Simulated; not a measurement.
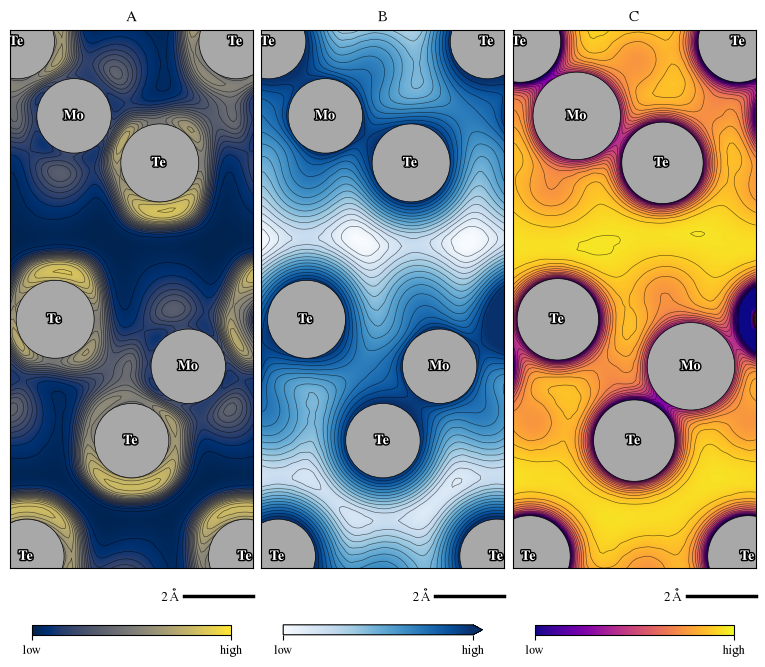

Te2Mo: 3 fields on the (010) plane of the conventional cell, with unlabelled colour scales. Grey discs cover the atomic cores.

Space group P2₁/m; computed without spin polarisation.

Theory: DFT r2SCAN, scalar-relativistic, plane waves, PAW.

> The panels show electron localisation function, electrostatic potential energy of an electron and valence pseudo-density in some order. Assign them.

Panel A: electron localisation function. Panel B: valence pseudo-density. Panel C: electrostatic potential energy of an electron (low next to the atoms, rising into the space between them). From the grid: Te–Mo (2.71 Å): ρ at the midpoint is about 0.44 e/Å³; the ELF is about 0.45 at the midpoint. Te–Mo (2.83 Å): ρ at the midpoint is about 0.4 e/Å³; the ELF peaks at about 0.75 between the atoms.

The r2SCAN cell relaxation behind this (12 atoms in its input) took 1.8 min of wall time on 8 threads of AMD EPYC 7R43 (Zen 3), with a peak memory of 4.4 GiB. The host was shared, so the time is rough. The program was a development build.
